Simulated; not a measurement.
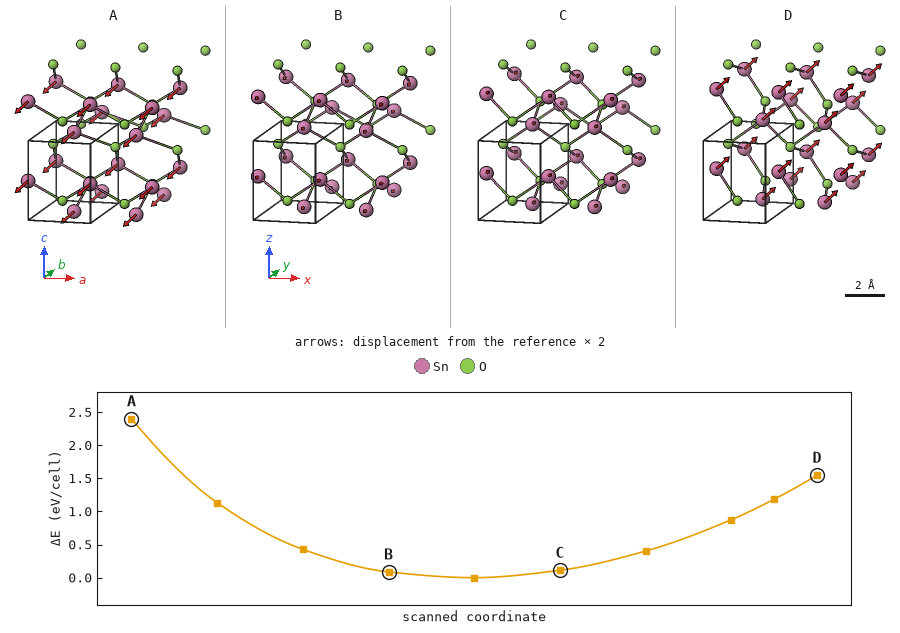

Frames of a one-coordinate scan of a crystal of SnO (Pmn2_1). Style: ball-and-stick. Shown: the cell of the calculation, repeated 2 × 2 × 2 with one cell outlined, slightly off an axis. Red arrows: displacements from the reference.

Theory: DFT PBEsol, scalar-relativistic, plane waves, PAW. Set-up: plane-wave cutoff 420 eV; k-point mesh 8 × 6 × 6; occupations gaussian; smearing width 0.05 eV; no spin polarisation. Energies (free energies at the smearing named) are counted from the cell as listed in its source, which wasn't relaxed.

Q: Which coordinate changes from frame to frame?

A: The whole Sn sublattice is shifted rigidly, along Cartesian [1 1 1], all else fixed. In the frames the displacement is −0.50 Å (A), −0.125 Å (B), 0.125 Å (C), 0.50 Å (D). Of the computed points the lowest is at the displacement 0.00 Å, 0.00 eV/cell. A fit over the points gives a curvature at zero of about 13 eV/Å² per cell. The well is lopsided: at ±0.5000 Å the energy is 1.6 times higher on the negative side. At the highest point the shortest interatomic distance is 1.69 Å, against 2.15 Å in the reference. The distortion takes the space group from Pmn2_1 to P1.

Time and hardware: 10 of the runs behind this (PBEsol single point; inputs of 4 atoms) took 5.1 to 7.5 s of wall time each (median 7 s), on 1 to 2 threads of Arm Neoverse V2 (where recorded). Some hosts were shared, and the program was a development build.
